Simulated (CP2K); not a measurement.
Single-point calculation, with input and output: PbS

PbS (4 atoms in the cell), computed with with the settings of its input (CP2K 2026.2).

The structure derives from a Materials Project entry. Some settings of this run were made unusual or wrong on purpose. The geometry comes from this level: r2scan-rvv10.

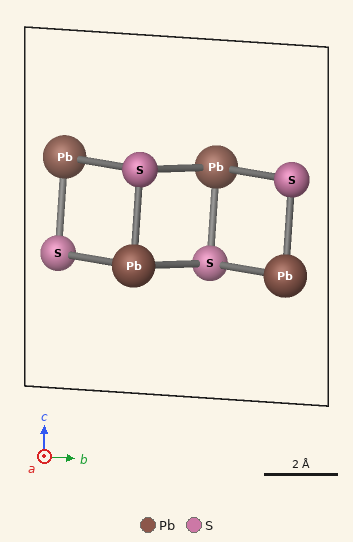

**Figure 1.** The structure (ball-and-stick view of the 1 × 2 repeat of the cell, with the vacuum cut short, along the a axis). Near neighbours in the crystal (not all of them lie inside the picture): Pb has 5 S at 2.66 to 2.97 Å; S has 5 Pb at 2.66 to 2.97 Å.

### Input
```
&GLOBAL
 PROJECT run
 RUN_TYPE ENERGY_FORCE
 PRINT_LEVEL LOW
&END GLOBAL
&FORCE_EVAL
 METHOD QS
 STRESS_TENSOR ANALYTICAL
 &DFT
  BASIS_SET_FILE_NAME BASIS_MOLOPT
  POTENTIAL_FILE_NAME GTH_POTENTIALS
  &QS
   EXTRAPOLATION USE_GUESS
  &END QS
  &MGRID
   CUTOFF 350
   REL_CUTOFF 50
  &END MGRID
  &XC
   &XC_FUNCTIONAL PBE
   &END XC_FUNCTIONAL
  &END XC
  &KPOINTS
   SCHEME MONKHORST-PACK 1 1 1
   SYMMETRY F
   FULL_GRID F
  &END KPOINTS
  &SCF
   ADDED_MOS 10
   EPS_SCF 1e-6
   MAX_SCF 80
   &DIAGONALIZATION
   &END DIAGONALIZATION
   &MIXING
    METHOD BROYDEN_MIXING
    ALPHA 0.3
   &END MIXING
   &SMEAR
    METHOD FERMI_DIRAC
    ELECTRONIC_TEMPERATURE [K] 232
   &END SMEAR
   &PRINT
    &ITERATION_INFO
    &END ITERATION_INFO
   &END PRINT
  &END SCF
  &PRINT
   &BAND_STRUCTURE
    FILE_NAME bands.bs
    ADDED_MOS 6
    &KPOINT_SET
     UNITS B_VECTOR
     SPECIAL_POINT 0.00000000 0.00000000 0.00000000
     NPOINTS 0
    &END KPOINT_SET
    &KPOINT_SET
     UNITS B_VECTOR
     SPECIAL_POINT 0.00000000 0.00000000 0.50000000
     NPOINTS 0
    &END KPOINT_SET
    &KPOINT_SET
     UNITS B_VECTOR
     SPECIAL_POINT -0.49591932 0.49591932 0.50000000
     NPOINTS 0
    &END KPOINT_SET
    &KPOINT_SET
     UNITS B_VECTOR
     SPECIAL_POINT -0.50408068 -0.49591932 0.50000000
     NPOINTS 0
    &END KPOINT_SET
    &KPOINT_SET
     UNITS B_VECTOR
     SPECIAL_POINT -0.50000000 -0.50000000 0.50000000
     NPOINTS 0
    &END KPOINT_SET
    &KPOINT_SET
     UNITS B_VECTOR
     SPECIAL_POINT -0.50000000 0.50000000 0.00000000
     NPOINTS 0
    &END KPOINT_SET
    &KPOINT_SET
     UNITS B_VECTOR
     SPECIAL_POINT -0.50000000 0.00000000 0.50000000
     NPOINTS 0
    &END KPOINT_SET
    &KPOINT_SET
     UNITS B_VECTOR
     SPECIAL_POINT -0.50000000 0.00000000 0.00000000
     NPOINTS 0
    &END KPOINT_SET
    &KPOINT_SET
     UNITS B_VECTOR
     SPECIAL_POINT 0.00000000 0.40625000 0.00000000
     NPOINTS 0
    &END KPOINT_SET
    &KPOINT_SET
     UNITS B_VECTOR
     SPECIAL_POINT 0.00000000 0.42187500 0.00000000
     NPOINTS 0
    &END KPOINT_SET
    &KPOINT_SET
     UNITS B_VECTOR
     SPECIAL_POINT -0.40000000 0.00000000 0.40000000
     NPOINTS 0
    &END KPOINT_SET
   &END BAND_STRUCTURE
  &END PRINT
 &END DFT
 &SUBSYS
  &CELL
   A 4.19269599 0.00000000 0.00000000
   B -0.00000081 4.19269599 0.00000000
   C -1.47477338 -1.47477366 22.16128389
  &END CELL
  &COORD
   SCALED
   Pb 0.73731953 0.71713255 0.93523648
   Pb 0.28286745 0.26268047 0.06476352
   S 0.24081298 0.22039996 0.94487772
   S 0.77960004 0.75918702 0.05512228
  &END COORD
  &KIND Pb
   BASIS_SET SZV-MOLOPT-SR-GTH
   POTENTIAL GTH-PBE
  &END KIND
  &KIND S
   BASIS_SET SZV-MOLOPT-SR-GTH
   POTENTIAL GTH-PBE
  &END KIND
 &END SUBSYS
 &PRINT
  &STRESS_TENSOR
  &END STRESS_TENSOR
  &FORCES
  &END FORCES
 &END PRINT
&END FORCE_EVAL
```

Hardware: 2 threads of Arm Neoverse N1, 16 GiB of memory available, shared host.

Run as:
```bash
cp2k.psmp -i run.inp
```

### Output
```
kn93cp

 CP2K| version string:                                       CP2K version 2026.2
 CP2K|            -lib tblite libvori libbqb
 CP2K| Input file name                                                   run.inp

 GLOBAL| Force Environment number                                              1
 GLOBAL| Cholesky decomposition library                                ScaLAPACK
 GLOBAL| Direct generalized diagonalization requested                          F
 GLOBAL| Matrix multiplication library                                 ScaLAPACK

 GENERATE|  Preliminary Number of Bonds generated:                             0
 GENERATE|  Achieved consistency in connectivity generation.

 *******************************************************************************
 *******************************************************************************
 **                                                                           **
 **     #####                         ##              ##                      **
 **    ##   ##            ##          ##              ##                      **
 **   ##     ##                       ##            ######                    **
 **   ##     ##  ##   ##  ##   #####  ##  ##   ####   ##    #####    #####    **
 **   ##     ##  ##   ##  ##  ##      ## ##   ##      ##   ##   ##  ##   ##   **
 **   ##  ## ##  ##   ##  ##  ##      ####     ###    ##   ######   ######    **
 **    ##  ###   ##   ##  ##  ##      ## ##      ##   ##   ##       ##        **
 **     #######   #####   ##   #####  ##  ##  ####    ##    #####   ##        **
 **           ##                                                    ##        **
 **                                                                           **
 **                                                ... make the atoms dance   **
 **                                                                           **
 **                      J. Chem. Phys. 152, 194103 (2020)                    **
 **                                                                           **
 *******************************************************************************

 *** available. The full set of unoccupied MOs will be used. Use           ***
 *** 'ADDED_MOS -1' to always use all available MOs and to get rid of this ***
 *** warning.                                                              ***

 TOTAL NUMBERS AND MAXIMUM NUMBERS

  Total number of            - Atomic kinds:                                   2
                             - Atoms:                                          4
                             - Shell sets:                                     4
                             - Shells:                                         8
                             - Primitive Cartesian functions:                 18
                             - Cartesian basis functions:                     16
                             - Spherical basis functions:                     16

  Maximum angular momentum of- Orbital basis functions:                        1
                             - Local part of the GTH pseudopotential:          0
                             - Non-local part of the GTH pseudopotential:      4

 SCF PARAMETERS         Density guess:                                    ATOMIC
                        --------------------------------------------------------
                        max_scf:                                              80
                        max_scf_history:                                       0
                        max_diis:                                              4
                        --------------------------------------------------------
                        eps_scf:                                        1.00E-06
                        eps_scf_history:                                0.00E+00
                        eps_diis:                                       1.00E-01
                        eps_eigval:                                     1.00E-05
                        --------------------------------------------------------
                        level_shift [a.u.]:                             0.000000
                        added MOs                                         6    0
                        --------------------------------------------------------
                        Mixing method:                            BROYDEN_MIXING
                                                charge density mixing in g-space
                        --------------------------------------------------------
                        Smear method:                                FERMI_DIRAC
                        Electronic temperature [K]:                        232.0
                        Electronic temperature [a.u.]:                  7.35E-04
                        Accuracy threshold:                             1.00E-10
                        --------------------------------------------------------
                        No outer SCF

 Extrapolation method: initial_guess

 Number of electrons:                                                         20
 Number of occupied orbitals:                                                 10
 Number of molecular orbitals:                                                16

 Number of orbital functions:                                                 16
 Number of independent orbital functions:                                     16

 SCF WAVEFUNCTION OPTIMIZATION

  ------------------------------------------------------------------------------
     1 NoMix/Diag. 0.30E+00    0.4     2.06407062       -26.9117878411 -2.69E+01
     2 Broy./Diag. 0.30E+00    0.4     0.23048732       -28.2391568587 -1.33E+00
     3 Broy./Diag. 0.30E+00    0.5     0.01625763       -27.5543549739  6.85E-01
     4 Broy./Diag. 0.30E+00    0.5     0.02271019       -27.3854383846  1.69E-01
     5 Broy./Diag. 0.30E+00    0.5     0.00178599       -27.3616261189  2.38E-02
     6 Broy./Diag. 0.30E+00    0.5     0.00403213       -27.3502094145  1.14E-02
     7 Broy./Diag. 0.30E+00    0.5     0.00083656       -27.3455036037  4.71E-03
     8 Broy./Diag. 0.30E+00    0.5     0.00241585       -27.3424280747  3.08E-03
     9 Broy./Diag. 0.30E+00    0.5     0.00031664       -27.3390651003  3.36E-03
    10 Broy./Diag. 0.30E+00    0.5     0.00077546       -27.3385254642  5.40E-04
    11 Broy./Diag. 0.30E+00    0.5     0.00023422       -27.3363857619  2.14E-03
    12 Broy./Diag. 0.30E+00    0.5     0.00006942       -27.3353405398  1.05E-03
    13 Broy./Diag. 0.30E+00    0.5     0.00018780       -27.3349567624  3.84E-04
    14 Broy./Diag. 0.30E+00    0.5     0.00006997       -27.3350196906 -6.29E-05
    15 Broy./Diag. 0.30E+00    0.6     0.00002236       -27.3352262099 -2.07E-04
    16 Broy./Diag. 0.30E+00    0.6     0.00001728       -27.3351618243  6.44E-05
    17 Broy./Diag. 0.30E+00    0.5     0.00003337       -27.3350896158  7.22E-05
    18 Broy./Diag. 0.30E+00    0.5     0.00000374       -27.3351236381 -3.40E-05
    19 Broy./Diag. 0.30E+00    0.5     0.00000664       -27.3351366681 -1.30E-05
    20 Broy./Diag. 0.30E+00    0.5     0.00000228       -27.3351465923 -9.92E-06
    21 Broy./Diag. 0.30E+00    0.5     0.00000126       -27.3351544246 -7.83E-06
    22 Broy./Diag. 0.30E+00    0.5     0.00000043       -27.3351615399 -7.12E-06

  *** SCF run converged in    22 steps ***

  Electronic density on regular grids:        -20.0000000001       -0.0000000001
  Core density on regular grids:               19.9999999947       -0.0000000053
  Total charge density on r-space grids:       -0.0000000054
  Total charge density g-space grids:          -0.0000000054

  Overlap energy of the core charge distribution:               0.00000000017213
  Self energy of the core charge distribution:                -62.97778462968014
  Core Hamiltonian energy:                                     15.65795741101735
  Hartree energy:                                              26.79535969177526
  Exchange-correlation energy:                                 -6.81069401319153
  Electronic entropic energy:                                  -0.00000000000000
  Fermi energy:                                                -0.00509562325721

  Total energy:                                               -27.33516153990695
  Total energy (extrapolated to T->0):                        -27.33516153990695

 KPOINTS| Band Structure Calculation
 KPOINTS| Number of k-point sets                                              11
 KPOINTS| Number of added MOs/bands                                            6
 KPOINTS| Number of k-points in set    1                                       1
 KPOINTS| In units of b-vector [2pi/Bohr]
 KPOINTS| Special point     1 not specifi     0.000000     0.000000     0.000000
 KPOINTS| Time for k-point line                                            0.002
 KPOINTS| Number of k-points in set    2                                       1
 KPOINTS| In units of b-vector [2pi/Bohr]
 KPOINTS| Special point     1 not specifi     0.000000     0.000000     0.500000
 KPOINTS| Time for k-point line                                            0.001
 KPOINTS| Number of k-points in set    3                                       1
 KPOINTS| In units of b-vector [2pi/Bohr]
 KPOINTS| Special point     1 not specifi    -0.495919     0.495919     0.500000
 KPOINTS| Time for k-point line                                            0.002
 KPOINTS| Number of k-points in set    4                                       1
 KPOINTS| In units of b-vector [2pi/Bohr]
 KPOINTS| Special point     1 not specifi    -0.504081    -0.495919     0.500000
 KPOINTS| Time for k-point line                                            0.001
 KPOINTS| Number of k-points in set    5                                       1
 KPOINTS| In units of b-vector [2pi/Bohr]
 KPOINTS| Special point     1 not specifi    -0.500000    -0.500000     0.500000
 KPOINTS| Time for k-point line                                            0.001
 KPOINTS| Number of k-points in set    6                                       1
 KPOINTS| In units of b-vector [2pi/Bohr]
 KPOINTS| Special point     1 not specifi    -0.500000     0.500000     0.000000
 KPOINTS| Time for k-point line                                            0.001
 KPOINTS| Number of k-points in set    7                                       1
 KPOINTS| In units of b-vector [2pi/Bohr]
 KPOINTS| Special point     1 not specifi    -0.500000     0.000000     0.500000
 KPOINTS| Time for k-point line                                            0.001
 KPOINTS| Number of k-points in set    8                                       1
 KPOINTS| In units of b-vector [2pi/Bohr]
 KPOINTS| Special point     1 not specifi    -0.500000     0.000000     0.000000
 KPOINTS| Time for k-point line                                            0.001
 KPOINTS| Number of k-points in set    9                                       1
 KPOINTS| In units of b-vector [2pi/Bohr]
 KPOINTS| Special point     1 not specifi     0.000000     0.406250     0.000000
 KPOINTS| Time for k-point line                                            0.001
 KPOINTS| Number of k-points in set   10                                       1
 KPOINTS| In units of b-vector [2pi/Bohr]
 KPOINTS| Special point     1 not specifi     0.000000     0.421875     0.000000
 KPOINTS| Time for k-point line                                            0.001
 KPOINTS| Number of k-points in set   11                                       1
 KPOINTS| In units of b-vector [2pi/Bohr]
 KPOINTS| Special point     1 not specifi    -0.400000     0.000000     0.400000
 KPOINTS| Time for k-point line                                            0.001

 ENERGY| Total FORCE_EVAL ( QS ) energy [hartree]            -27.335164285945492

 FORCES| Atomic forces [hartree/bohr]
 FORCES|   Atom     x               y               z               |f|
 FORCES|      1  6.30259817E-05 -7.81968654E-05  7.29482330E-03   7.29551465E-03
 FORCES|      2  7.81968954E-05 -6.30259844E-05 -7.29482330E-03   7.29551465E-03
 FORCES|      3 -6.31977436E-05  7.84899664E-05 -3.25691506E-02   3.25693065E-02
 FORCES|      4 -7.84899760E-05  6.31977258E-05  3.25691506E-02   3.25693065E-02
 FORCES| Sum    -4.64842468E-07  4.64842381E-07  4.77395901E-15
 FORCES| Total atomic force                                       6.57386461E-07

 STRESS| Analytical stress tensor [bar]
 STRESS|                        x                   y                   z
 STRESS|      x        4.93556956690E+03   3.11830371213E-03   7.13378169902E-01
 STRESS|      y        3.11830371213E-03   4.93556956690E+03   7.13366143125E-01
 STRESS|      z        7.13378169902E-01   7.13366143125E-01   1.24019402068E+04
 STRESS| 1/3 Trace                                             7.42435978021E+03
 STRESS| Determinant                                           3.02109360294E+11

 STRESS| Eigenvectors and eigenvalues of the analytical stress tensor [bar]
 STRESS|                        1                   2                   3
 STRESS| Eigenvalues   4.93556644859E+03   4.93557254888E+03   1.24019403431E+04
 STRESS|      x           0.707106871364      0.707106684554      0.000095545545
 STRESS|      y          -0.707106691009      0.707106864909      0.000095543934
 STRESS|      z          -0.000000001156     -0.000135120666      0.999999990871
```

### What the run reported

```json
{"quantity": "outcome", "value": "converged"}
{"quantity": "space group (tolerance 0.01 Å)", "value": "C2/m (12)"}
{"quantity": "electrons treated", "value": "20"}
{"quantity": "free energy", "value": "−743.8277 eV"}
{"quantity": "band gap", "value": "1.00 eV"}
{"quantity": "pressure", "value": "0.74 GPa"}
{"quantity": "largest force (length of the vector)", "value": "1.675 eV/Å"}
{"quantity": "wall time", "value": "13 s (CPU time 23 s)"}
{"quantity": "peak memory", "value": "0.46 GiB"}
```

Some settings of this run were drawn to be unusual or wrong. It converged; results that depend on the unusual settings are not reference values.
